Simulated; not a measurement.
Start from this file.

```cif
data_structure
_symmetry_space_group_name_H-M 'I 4/m m m'
_symmetry_Int_Tables_number 139
_cell_length_a 5.1630
_cell_length_b 5.1630
_cell_length_c 5.8365
_cell_angle_alpha 90.000
_cell_angle_beta 90.000
_cell_angle_gamma 90.000
_cell_volume 155.58
loop_
_atom_site_label
_atom_site_type_symbol
_atom_site_symmetry_multiplicity
_atom_site_Wyckoff_symbol
_atom_site_fract_x
_atom_site_fract_y
_atom_site_fract_z
_atom_site_occupancy
Rb1 Rb 2 a 0.00000 0.00000 0.00000 1
```

What does this file describe?

Answer. The element is rubidium. Its lattice is body-centred tetragonal, its space group I4/mmm (No. 139). The cell holds two atoms. Each Rb has twelve Rb at 4.67 to 5.16 Å. The bonds build a three-dimensional framework.

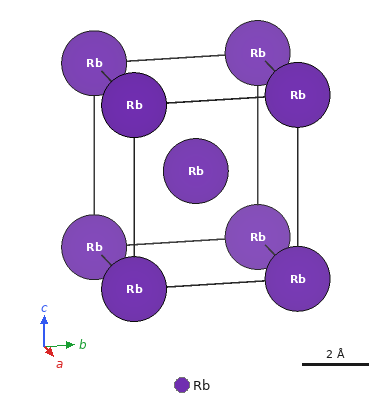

Drawn in the spheres-only manner and seen slightly off an axis. The lines enclose the conventional unit cell; boundary atoms appear with their images.

It derives from a measured structure from the Crystallography Open Database. The cell was then strained or its atoms displaced on purpose. The program was used for an electronic-structure calculation on it.

The PBEsol single point behind this took 9.2 s (wall time) on one thread of Arm Neoverse V1, with a peak memory of 0.39 GiB. Command: `dft run input.yaml --threads 1 --pin off --max-ram 2560MiB --backend cpu --events-out ev --progress --plain --runs-dir out`. The host was shared, so the time is rough. The program was a development build.
